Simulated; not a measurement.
Input file:

```
crystal:
  lattice:
    - [-3.4374563581, 3.4374563581, 3.4374563581]
    - [3.4374563581, -3.4374563581, 3.4374563581]
    - [3.4374563581, 3.4374563581, -3.4374563581]
  atoms:
    - { symbol: Ge, position: [0.5, 0.0, 0.7958727303] }
    - { symbol: Ge, position: [0.7958727303, 0.5, 0.0] }
    - { symbol: Ge, position: [0.0, 0.7958727303, 0.5] }
    - { symbol: Ge, position: [0.7041272697, 0.7041272697, 0.7041272697] }
    - { symbol: Ge, position: [0.5, 0.0, 0.2041272697] }
    - { symbol: Ge, position: [0.2041272697, 0.5, 0.0] }
    - { symbol: Ge, position: [0.0, 0.2041272697, 0.5] }
    - { symbol: Ge, position: [0.2958727303, 0.2958727303, 0.2958727303] }
basis:
  ecutwfc: 420
kpoints:
  mp_grid: { grid: [8, 8, 8] }
hamiltonian:
  xc: lda
  pseudopotentials: { kind: paw, paw: { folder: soft_1 } }
scf:
  occupations: { method: gaussian, width: 0.15 }
output:
  forces: true
  stress: true
  eigenvalues: true
  write_density: true
  write_potential: true
  elf: true
  volumetric_format: npy
```

Command:

```sh
dft run input.yaml --threads 4 --pin off --max-ram 8192MiB --backend cpu --events-out ev --progress --plain --runs-dir out
```

Below, planes, directions and counts refer to the conventional cell (a = 6.87 Å, b = 6.87 Å, c = 6.87 Å, α = 90.00°, β = 90.00°, γ = 90.00°).

Space group Ia-3; a cell that goes back to a database of computed crystals (as listed there, or changed since), not necessarily the ambient phase; PAW files of the earlier set (soft_1).

These are results of an electronic-structure code, DFT LDA, scalar-relativistic, plane waves, PAW, not measurements.

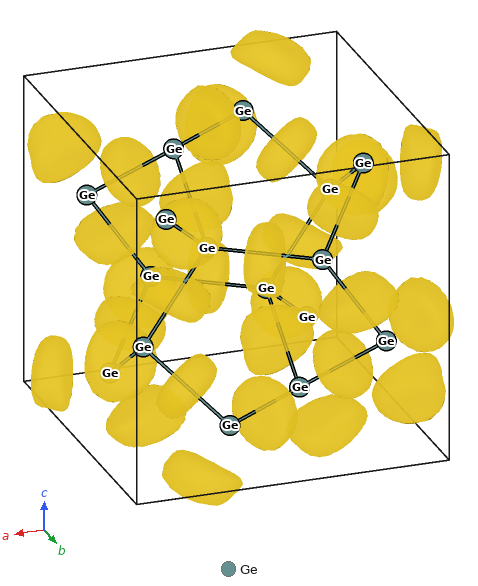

Ge. Isosurface of the electron localisation function at 0.55 (yellow), seen at an oblique angle. Core shells and regions of very low density are left out. Sticks mark near contacts.

Core electrons are frozen (PAW), and the valence fields are smoothed inside the atomic spheres.

Q: What do the ELF domains correspond to?

A: At this value the surface marks out 32 regions between bonded Ge–Ge atoms, counted in one cell of 16 atoms. Regions shared between cells count once.

Values along some short contacts:
Ge–Ge (2.43 Å): the ELF peaks at about 0.75 between the atoms. Ge–Ge (2.47 Å): the ELF peaks at about 0.75 between the atoms.

The LDA single point behind this (8 atoms in its input) took 10 s on 4 threads of Arm Neoverse V1, with a peak memory of 0.69 GiB. The host was shared with other jobs. The program was a development build.
